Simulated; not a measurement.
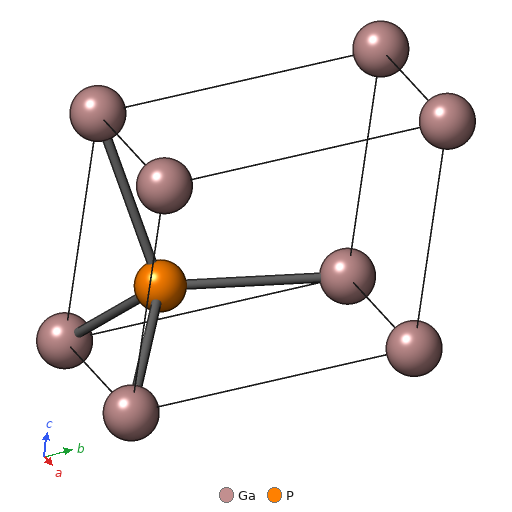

System: substitution (removed P, added Sb) in GaP. The picture shows the cell.

Starting cell:
```
CELL_PARAMETERS angstrom
0.00000 2.75260 2.75260
2.75260 0.00000 2.75260
2.75260 2.75260 0.00000
ATOMIC_POSITIONS crystal
Ga 0.00000 0.00000 0.00000
P 0.25000 0.25000 0.25000
```

How it was computed, with an electronic-structure code: charge states of a point defect in a periodic supercell, each relaxed, energies over the elements' standard states with the Fermi level at the host's valence band top, point-charge and potential alignment terms added, no band filling term, levels over that top; plane waves with PAW datasets; energies extrapolated to zero smearing. Level: PBE, allowed.

- host atoms in supercell: 32
- wave cutoff: 420 eV
- k mesh: 2×2×2
- occupations: Gaussian
- smearing width: 0.01 eV
- k shift: (0.5, 0.5, 0.5) (mesh steps)
- start displacement: 0.05 Å
- defect kind: substitution
- removed element: P
- added element: Sb
- defect place: (0.25, 0.25, 0.25) (fraction of the host cell vector)
- host gap: 1.583 eV
- static dielectric xx yy zz: (12.85, 12.85, 12.85)

Describe the result: the formation energy of each charge state against the Fermi level.

Of the charges run, 0 is the lowest at every Fermi level in the gap, so no transition level between them lies inside it. Of the charges run, the lowest is 0 at the valence band top, 0 at mid-gap and 0 at the conduction band bottom, 1.58 eV higher. With the Fermi level at mid-gap the formation energy is 1.1 eV against the elements' standard states.

```
charge  formation energy with the Fermi level at the valence band top (eV)
    +1                                                                1.52
     0                                                                1.09
    -1                                                                2.84
```

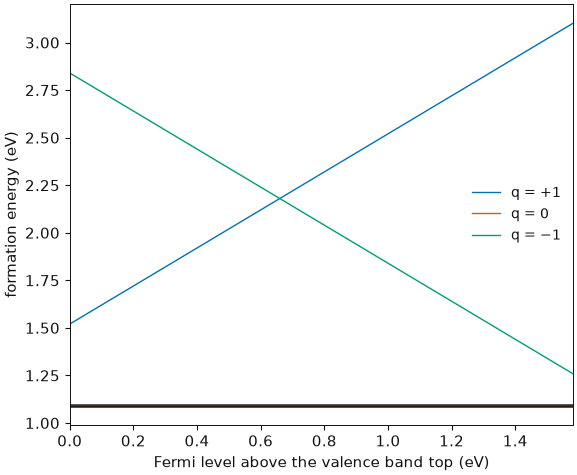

The thick line follows the lowest charge state; the axis spans the host's computed gap.

Note: charged cell in a neutralising background; coarse k mesh; fractional moment from partly filled bands; narrow smearing for a metal; potential alignment in doubt; random start near the defect, other minima possible; small supercell.

Wall time of the runs with 32 atoms in the input: PBE single point, 14 s on 4 threads of Arm Neoverse V1; PBE relaxation (3 runs), 30 s to 2 min each on 4 threads of AMD EPYC 9R45 (Zen 5). Launch command of the longest: `dft run input.yaml --threads 4 --pin off --max-ram 10240MiB --backend cpu --events-out ev --progress --plain --runs-dir out`. The times give a sense of scale, and aren't a controlled comparison. The machines were shared, and the program was a development build.
